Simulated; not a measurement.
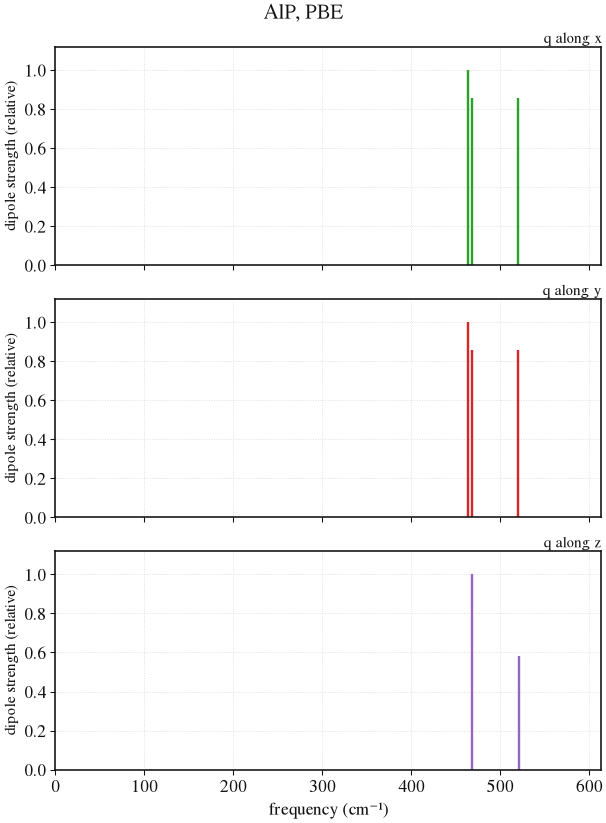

The picture above shows the polar optical modes, transverse and longitudinal, for each direction of approach to the zone centre for AlP, space group P6_3mc (No. 186). Each panel is scaled to its strongest line.

Starting cell:
```cif
data_structure
_symmetry_space_group_name_H-M 'P 1'
_symmetry_Int_Tables_number 1
_cell_length_a 3.7820
_cell_length_b 3.7820
_cell_length_c 6.2146
_cell_angle_alpha 90.000
_cell_angle_beta 90.000
_cell_angle_gamma 120.000
_cell_volume 76.98
loop_
_atom_site_label
_atom_site_type_symbol
_atom_site_fract_x
_atom_site_fract_y
_atom_site_fract_z
_atom_site_occupancy
Al1 Al 0.33333 0.66667 0.00026 1
Al2 Al 0.66667 0.33333 0.50026 1
P1 P 0.33333 0.66667 0.37474 1
P2 P 0.66667 0.33333 0.87474 1
```

Computed with an electronic-structure code: optical phonons of an insulator on the approach to the zone centre along x, y and z with the field of polar modes, imaginary frequencies are negative; plane waves with PAW datasets. Level: PBE, no spin polarisation.

wave cutoff 420 eV; k mesh 12×12×6; occupations fixed; pressure 8 GPa.

Where do the polar lines stronger than 2 % of the strongest lie for each direction?

Answer. Along x the polar lines lie at 463.8, 468.8, 520.2 cm⁻¹; along y the polar lines lie at 463.8, 468.8, 520.2 cm⁻¹; along z the polar lines lie at 468.8, 521.3 cm⁻¹.

The PBE phonon run behind this took 3.8 min on one thread of Arm Neoverse V1, with a peak memory of 1.1 GiB. The command was `dft run input.yaml --threads 1 --pin off --max-ram 3072MiB --backend cpu --events-out ev --progress --plain --runs-dir out`. The host was shared, so the time is rough. The program was a development build.
